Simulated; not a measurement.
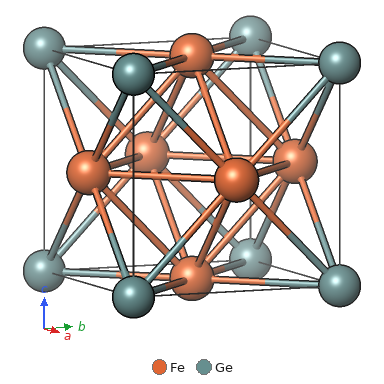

System: Fe₃Ge, space group Pm-3m (No. 221). The picture shows the cell.

Structure:
```
CELL_PARAMETERS angstrom
3.66050 0.00000 0.00000
0.00000 3.66050 0.00000
0.00000 0.00000 3.66050
ATOMIC_POSITIONS crystal
Fe 0.00000 0.50000 0.50000
Fe 0.50000 0.50000 0.00000
Fe 0.50000 0.00000 0.50000
Ge 0.00000 0.00000 0.00000
```

One of the inputs:
```
crystal:
  lattice:
    - [3.66050052, 0.0, 0.0]
    - [0.0, 3.66050052, 0.0]
    - [0.0, 0.0, 7.32100104]
  atoms:
    - { symbol: Fe, position: [0.0, 0.5, 0.25], spin: 4.0 }
    - { symbol: Fe, position: [0.5, 0.5, 0.0], spin: 4.0 }
    - { symbol: Fe, position: [0.5, 0.0, 0.25], spin: 4.0 }
    - { symbol: Ge, position: [0.0, 0.0, 0.0] }
    - { symbol: Fe, position: [0.0, 0.5, 0.75], spin: -4.0 }
    - { symbol: Fe, position: [0.5, 0.5, 0.5], spin: -4.0 }
    - { symbol: Fe, position: [0.5, 0.0, 0.75], spin: -4.0 }
    - { symbol: Ge, position: [0.0, 0.0, 0.5] }
basis:
  ecutwfc: 420
kpoints:
  mp_grid: { grid: [12, 12, 6] }
hamiltonian:
  xc: pbesol
scf:
  occupations: { method: gaussian, width: 0.1 }
  lower_state_search: "off"
output:
  forces: true
  stress: true
  eigenvalues: true
  populations: true
  write_density: true
  write_potential: true
  elf: true
  volumetric_format: npy
magnetization:
  spin_polarized: true
```

Run as:
```bash
dft run input.yaml --threads 1 --pin off --max-ram 2560MiB --backend cpu --events-out ev --progress --plain --runs-dir out
```

How it was computed, with an electronic-structure code: several magnetic starts of one crystal ranked at fixed atoms, signs over the magnetic atoms (u up, d down), a propagation vector with a half doubling the cell with reversed moments; plane-wave DFT of a periodic cell. Level: PBEsol.

```json
{"setting": "cell charge", "value": "0 e"}
{"setting": "exact exchange fraction", "value": "0"}
{"setting": "potentials", "value": "PAW default"}
{"setting": "wave cutoff", "value": "420 eV"}
{"setting": "k mesh", "value": "12x12x12"}
{"setting": "occupation rule", "value": "Gaussian"}
{"setting": "occupation width", "value": "0.1 eV"}
```

The k mesh is that of the cell as given; doubled cells use half as many points along the doubled vectors; key: 1 = non-magnetic; 2 = ferromagnetic; 3 = parallel large; 4 = ferrimagnetic (signs uud); 5 = antiferromagnetic doubled q=(0 0 1/2); 6 = antiferromagnetic doubled q=(0 1/2 1/2); 7 = antiferromagnetic doubled q=(1/2 1/2 1/2); 8 = parallel small.

What does the calculation give for the energy above the lowest of each magnetic start?

Among these starts the lowest are no. 2, no. 3 and no. 8, which are equal within what the calculation resolves; the next, no. 5, is 80 meV/atom higher.

```csv
magnetic start,energy above the lowest (meV/atom),largest site moment (μB),final order
no. 1,331,0.000,non-magnetic
no. 2,0,2.212,ferromagnetic
no. 3,0,2.212,ferromagnetic
no. 4,151,2.115,ferrimagnetic
no. 5,80,2.234,antiferromagnetic
no. 6,102,2.144,antiferromagnetic
no. 7,106,2.041,antiferromagnetic
no. 8,0,2.212,ferromagnetic
```

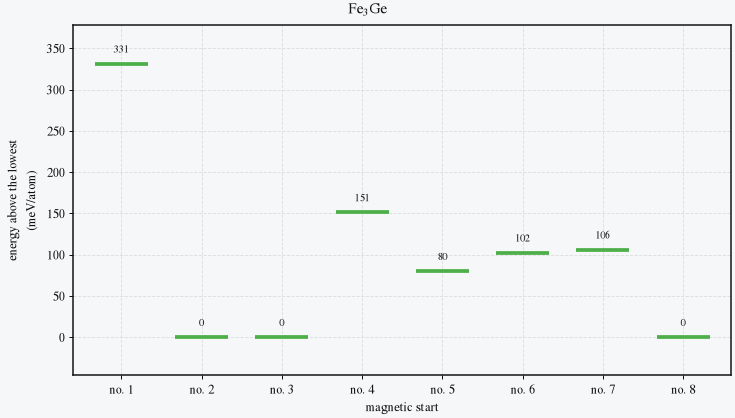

Run times: 8 timed runs behind this (PBEsol single point; inputs of 4 to 8 atoms) took 7.3 s to 4.7 min of wall time each (median 56 s), on one thread of Arm Neoverse V2. The hosts were shared, so the times are rough. The program was a development build.
